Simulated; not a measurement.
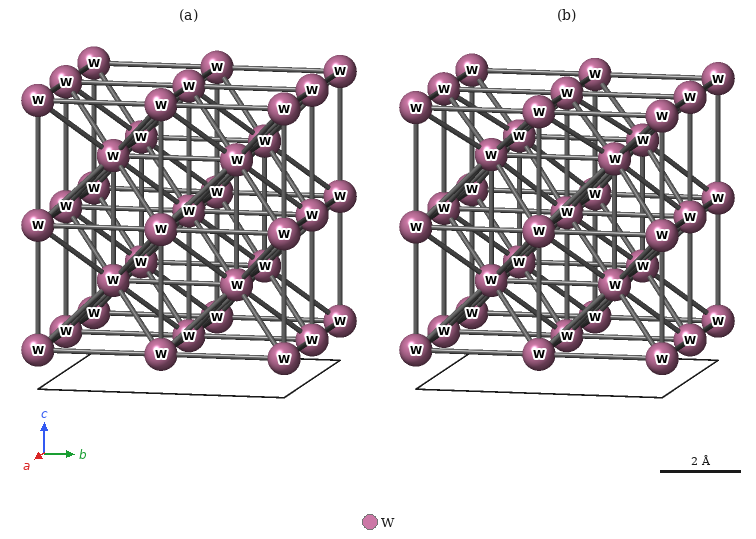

The structure of a slab of composition W (cut from the Im-3m phase) before (left) and after (right) a constrained relaxation, at one scale.

The picture is a ball-and-stick view of the cell of the calculation, outlined in the plane, without the vacuum (origin shifted), seen slightly off an axis.

Case: clean slab, lower planes held. The slab is the (1 0 0) face of W. 8 atoms are held fixed.

Computed with DFT PBE, scalar-relativistic, plane waves, PAW. Settings: plane-wave cutoff 420 eV; k-point mesh 3 × 3 × 1; occupations gaussian; smearing width 0.1 eV; no spin polarisation; dipole correction; atoms relaxed in a fixed cell; force threshold 0.03 eV/Å; at most 70 steps.

> Describe what moved and what it gained.

The largest moves, 0.18 Å, are those of W atoms. The cell doesn't change. Some distances before and after: W–W 3.184 → 3.045 Å, W–W 2.757 → 2.643 Å, W–W 3.184 → 3.140 Å, W–W 2.757 → 2.797 Å. Over 4 accepted moves (5 points after the start) the energy falls by 0.679 eV per cell of the calculation. Largest force component left free by the constraints: 1.6 eV/Å at the start, 0.018 eV/Å at the end. 1 step only repeated the SCF at the same geometry.

Timing: a run of the PBE relaxation behind this (20 atoms in its input) needed 83 s (wall time) on 4 threads of Arm Neoverse V2, with a peak memory of 2 GiB. The command was `dft run input.yaml --threads 4 --pin off --max-ram 10240MiB --backend cpu --events-out ev --progress --plain --runs-dir out`. The host was shared, so the time is rough. The program was a development build.
